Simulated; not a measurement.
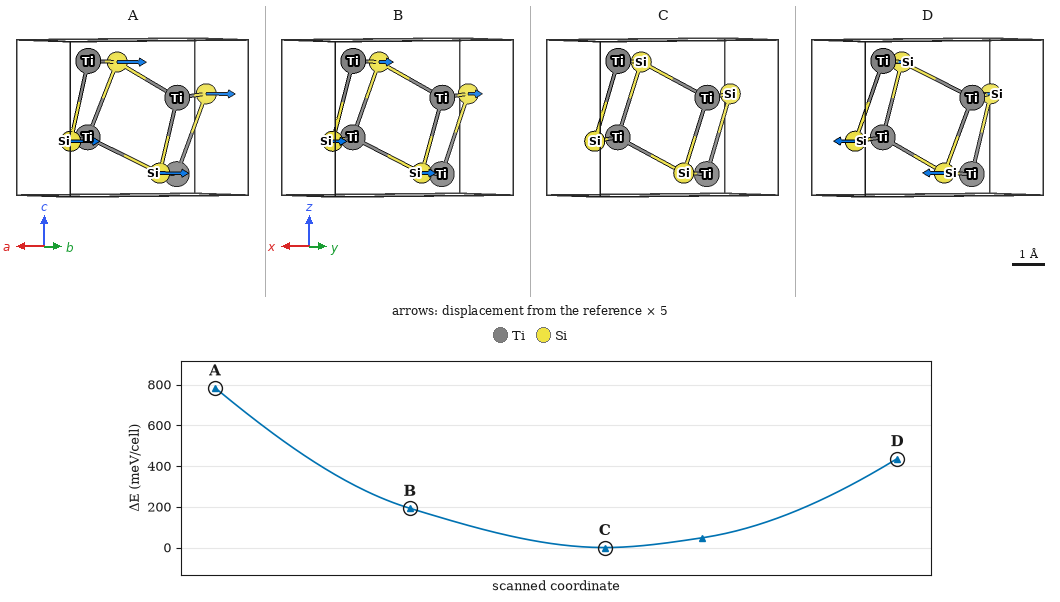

Frames of a one-coordinate scan of crystalline TiSi (Pnma). A ball-and-stick model of the cell of the calculation, seen from a free direction. Blue arrows: displacements from the reference.

Computed with DFT r2SCAN, scalar-relativistic, plane waves, PAW. (plane-wave cutoff 500 eV; k-point mesh 6 × 12 × 8; occupations gaussian; smearing width 0.15 eV; no spin polarisation). Energies (free energies at the smearing named) are counted from the relaxed crystal.

**Which coordinate changes from frame to frame?**

The whole Si sublattice is shifted rigidly, along Cartesian [1 -1 0], all else fixed. In the frames the displacement is −0.20 Å (A), −0.10 Å (B), 0.00 Å (C), 0.15 Å (D). The lowest computed point lies at the displacement 0.00 Å (0 meV/cell). The end points stand at 784 meV/cell (−0.20 Å) and 436 meV/cell (0.15 Å). A fit over the points gives a curvature at zero of about 39 eV/Å² per cell. The distortion takes the space group from Pnma to Pc.

Time and hardware: 5 of the runs behind this (r2SCAN single point; inputs of 8 atoms) needed 45 s to 2 min of wall time each (median 1.9 min), on 2 threads of Arm Neoverse V1 or Intel Xeon Platinum 8488C (Sapphire Rapids). The hosts were shared with other jobs. The program was a development build.
